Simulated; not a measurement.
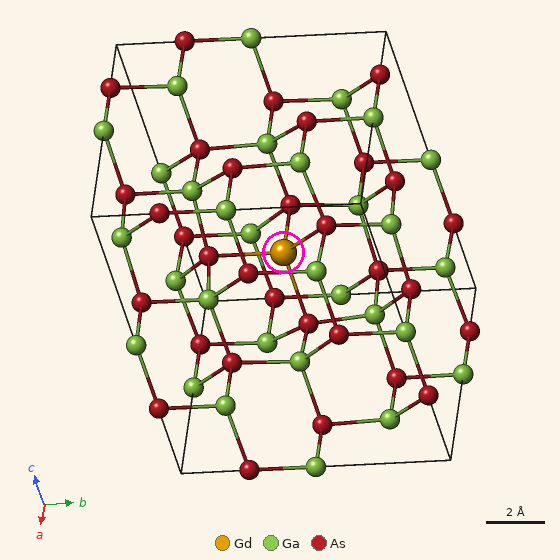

Ball-and-stick drawing of the structure, looking from a general direction. Atoms at the boundary of the supercell (the box) are drawn once for each face, edge or corner they touch. The host is GaAs, in a cell of 32 sites, and the cell is neutral. A ring marks the defect's site.

**What kind of defect was put in?**

Gadolinium on a gallium site (a substitutional impurity). It is bonded to four As in a tetrahedral arrangement at about 2.7 Å.

The atoms were relaxed in the host's cell with the program, DFT PBEsol, scalar-relativistic, plane waves, PAW.

Timing: the PBEsol relaxation behind this (32 atoms in its input) took 2.6 min of wall time on 8 threads of Arm Neoverse V1, with a peak memory of 4.1 GiB. The machine was shared, and the program was a development build.
